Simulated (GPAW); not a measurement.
System: CaO (space group Fm-3m).

Computed with GPAW 26.7.0: PAW DFT in plane waves, on a grid or in atomic orbitals, no spin polarisation; energies at scaled volumes of the given cell, shape and fractions fixed, counted from the fit's minimum, third-order Birch-Murnaghan fit. All runs: no spin polarisation.

```csv
setting,value
k mesh,8×8×8
occupations,Fermi–Dirac
smearing width,0.05 eV
potentials,PAW data sets made by gpaw setup for the functional
wave cutoff,800 eV
```

Predict the pressure against volume, with one curve for each functional. The cases: PBEsol + D3; PBEsol.

The fitted equilibrium volumes, smallest first, are PBEsol + D3 13.392, PBEsol 13.639 Å³/atom. The fitted bulk moduli, smallest first, are PBEsol 115.0, PBEsol + D3 119.8 GPa. For PBEsol + D3, the pressure falls from 3.14 GPa at volume 13.05 Å³/atom to −9.22 GPa at 14.72 Å³/atom, and changes sign near 13.38 Å³/atom. For PBEsol, the pressure falls from 5.46 GPa at volume 13.05 Å³/atom to −7.49 GPa at 14.72 Å³/atom, and changes sign near 13.63 Å³/atom.

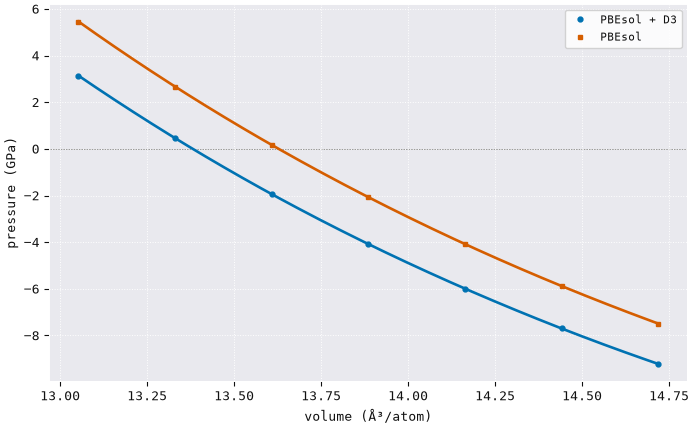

Wall-clock times with 2 atoms in the input: PBEsol equation of state, 84 s; PBEsol+D3 equation of state, 85 s. They ran on one thread of Arm Neoverse V2. This isn't a like-for-like benchmark. The hosts were shared with other jobs.
